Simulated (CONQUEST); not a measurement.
# Run report: Sn, single-point calculation at one volume of an equation of state

The run: single-point calculation at one volume of an equation of state of Sn (Fd-3m, 4 atoms in the cell). Method and program: Kohn-Sham DFT of a periodic cell, PBE, PseudoDojo NC PBE, no spin polarisation (CONQUEST 1.3).

The structure derives from an entry of the Crystallography Open Database. It belongs to a series of runs on one base structure; here: volume scaled by 0.98.

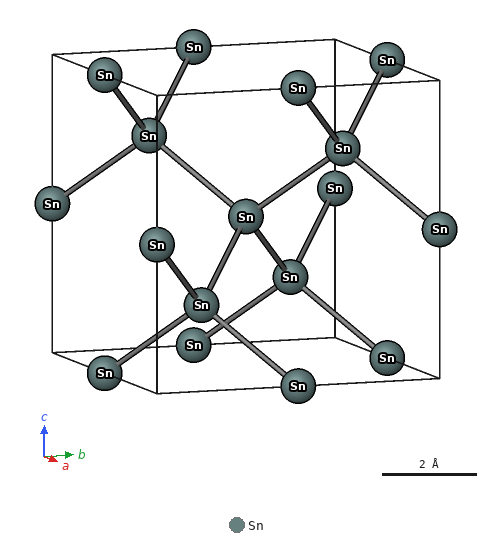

Figure 1. The structure (ball-and-stick view of the cell 2 times as large as that of the calculation, set on its symmetry axes, seen slightly off an axis). Near neighbours in the crystal (not all of them lie inside the picture): Sn has 4 Sn at 2.78 Å.

**Summary**

| quantity | value |
| --- | --- |
| outcome | converged |
| space group (tolerance 0.01 Å) | Fd-3m (227) |
| electrons treated | 56 |
| free energy | −8576.2166 eV |
| Fermi energy | −3.983 eV |
| gap on the k-point mesh | none (metallic) |
| pressure | 4.89 GPa |
| largest force (length of the vector) | under 0.001 eV/Å |
| hardware | 1 thread of Intel Xeon @ 2.90GHz (Ice Lake), 64 GiB of memory available, shared host |
| wall time | 50 s |
| peak memory | 0.9 GiB |

**Input file**
```
IO.Title Sn
IO.Coordinates coords.dat
IO.FractionalAtomicCoords T
IO.Iprint 2
IO.Iprint_init 1
General.NumberOfSpecies 1
General.PseudopotentialType hamann
AtomMove.TypeOfRun static
AtomMove.FullStress T
Grid.PointsAlongX 48
Grid.PointsAlongY 48
Grid.PointsAlongZ 64
DM.SolutionMethod diagon
Diag.MPMesh T
Diag.GammaCentred T
Diag.MPMeshX 6
Diag.MPMeshY 6
Diag.MPMeshZ 4
Diag.kT 0.00183747
minE.SCTolerance 1e-6
SC.MaxIters 100
IO.AtomChargeOutput T
%block ChemicalSpeciesLabel
1 118.710 Sn
%endblock
```

Launched with:
```bash
Conquest
```

**Log**
```
Simulation cell dimensions:     8.5830 a0 x     8.5830 a0 x    12.1382 a0

      Atomic coordinates (a0)
         Atom         X         Y         Z  Species
            1    0.0000    4.2915    3.0346        1
            2    4.2915    0.0000    9.1037        1
            3    0.0000    0.0000    6.0691        1
            4    4.2915    4.2915    0.0000        1

         Monkhorst-Pack mesh:   6 x   6 x   4 gamma-centred
        This calculation includes non-local pseudopotentials,
         with a maximum core radius of      7.58370955

    Job title: Sn
    Job to be run: static calculation

    Ground state search:
      Support functions represented with PAO basis
      1:1 PAO to SF mapping
      Non-spin-polarised electrons
      Solving for the K matrix using diagonalisation
      Using Fermi-Dirac smearing

    Integration grid size:     48 x   48 x   64

    Integration grid spacing:  0.179 a0 x 0.179 a0 x 0.190 a0

    Number of species:  1
    --------------------------------------------------------
    |   #  mass (au)  Charge (e)  SF Rad (a0)  NSF  Label  |
    --------------------------------------------------------
    |   1    118.710      14.000        7.776   18  Sn     |
    --------------------------------------------------------
          SCF tolerance:                 0.00000100
          SCF iterations:               100

    The functional used will be GGA PBE96

           radial cut-off to be used is taken to be max PAO cut-off radius for this species:    7.583710

           greatest ang. mom. for making density from PAOs:  2
    Minimum blocs/proc is     2304. Maximum blocs/proc is     2304
    set_atom_dens: In set_atomic_density, electrons :      56.000000000000
 matrix_size & matrix_size_padH =           72          72

    Screened ion int: energy:    -235.357624172599 Ha

    new_SC_potl: Starting.  Tolerance:  0.10000E-05

    PulayMixSC: Starting Pulay mixing, A_up =  0.500 A_dn =  0.500
    PulayMixSC: Spin non-polarised calculation.
          Harris-Foulkes Energy            :      -315.179425988803587 Ha
          GroundState Energy (E-(1/2)TS)   :      -315.179500095569267 Ha
          Free Energy (E-TS)               :      -315.179574202334948 Ha
          DFT Total Energy                 :      -315.165821570326443 Ha
          Total number of electrons        :        55.999999999998657
    PulayMixSC: Pulay iteration     1 residual:              0.14069E-02
          Harris-Foulkes Energy            :      -315.170861890376386 Ha
          GroundState Energy (E-(1/2)TS)   :      -315.170936539268780 Ha
          Free Energy (E-TS)               :      -315.171011188161231 Ha
          DFT Total Energy                 :      -315.169681225822728 Ha
          Total number of electrons        :        56.000048346765169
    PulayMixSC: Pulay iteration     2 residual:              0.53285E-03
          Harris-Foulkes Energy            :      -315.170003508374236 Ha
          GroundState Energy (E-(1/2)TS)   :      -315.170078853308723 Ha
          Free Energy (E-TS)               :      -315.170154198243154 Ha
          DFT Total Energy                 :      -315.169990830305778 Ha
          Total number of electrons        :        56.000085347474148
    PulayMixSC: Pulay iteration     3 residual:              0.10575E-03
          Harris-Foulkes Energy            :      -315.169996491049517 Ha
          GroundState Energy (E-(1/2)TS)   :      -315.170071980179046 Ha
          Free Energy (E-TS)               :      -315.170147469308631 Ha
          DFT Total Energy                 :      -315.169996233682923 Ha
          Total number of electrons        :        56.000094429967319
    PulayMixSC: Pulay iteration     4 residual:              0.96694E-05
          Harris-Foulkes Energy            :      -315.169996365892587 Ha
          GroundState Energy (E-(1/2)TS)   :      -315.170071812310027 Ha
          Free Energy (E-TS)               :      -315.170147258727468 Ha
          DFT Total Energy                 :      -315.169996337344116 Ha
          Total number of electrons        :        56.000095126483963
    PulayMixSC: Pulay iteration     5 residual:              0.15297E-05
          Harris-Foulkes Energy            :      -315.169996040660351 Ha
          GroundState Energy (E-(1/2)TS)   :      -315.170071485134656 Ha
          Free Energy (E-TS)               :      -315.170146929608904 Ha
          DFT Total Energy                 :      -315.169996040511592 Ha
          Total number of electrons        :        56.000095033758690
    PulayMixSC: Pulay iteration     6 residual:              0.86753E-07
    PulayMixSC: Reached SCF tolerance of  0.86753E-07 after      6 iterations
      | Number of electrons      =        56.000095
      |* band energy as 2Tr[K.H] =       -43.015454939922797 Ha
      |  screened ion-ion energy =      -235.357624172599174 Ha
      |  Ha correction           =         1.050258253153666 Ha
      |  XC correction           =       -37.847174352749064 Ha
      | GS Energy as E-(1/2)TS   =      -315.170071485134656 Ha
      | Free Energy as E-TS      =      -315.170146929608904 Ha
      |* Harris-Foulkes energy   =      -315.169996040660351 Ha
      |* DFT total energy        =      -315.169996040511592 Ha
      |  estimated accuracy      =        -0.000000000148759 Ha

    force: Forces on atoms (Ha/a0)
    force:  Atom   X              Y              Z
    force:     1   0.0000000000   0.0000000000  -0.0000000000
    force:     2   0.0000000000   0.0000000000  -0.0000000000
    force:     3   0.0000000000   0.0000000000  -0.0000000000
    force:     4   0.0000000000   0.0000000000   0.0000000000

    force: Maximum force :        0.00000000(Ha/a0) on atom         3 in z direction
    force: Force Residual:        0.00000000 Ha/a0
    force: Total stress:         -5.01677572     0.00000000     0.00000000 GPa
                            -0.00000000    -5.01677572     0.00000000
                             0.00000000     0.00000000    -4.62208957
    force: Average pressure:      4.88521367 GPa

    force: Finished force
    get_E_and_F: Change in energy during last step of electronic optimisation:  0.32523E-06

    BIBLIOGRAPHY: Please consider citing the following references in the conquest.bib file

    CONQUEST:         Bowler2002pt, Miyazaki2004, Nakata2020
    Basis:            Bowler2019
    DM:               Bowler:2006xr
    Pseudopotentials: Hamann2013, Bowler2019
    XC functional:    Perdew1996
```
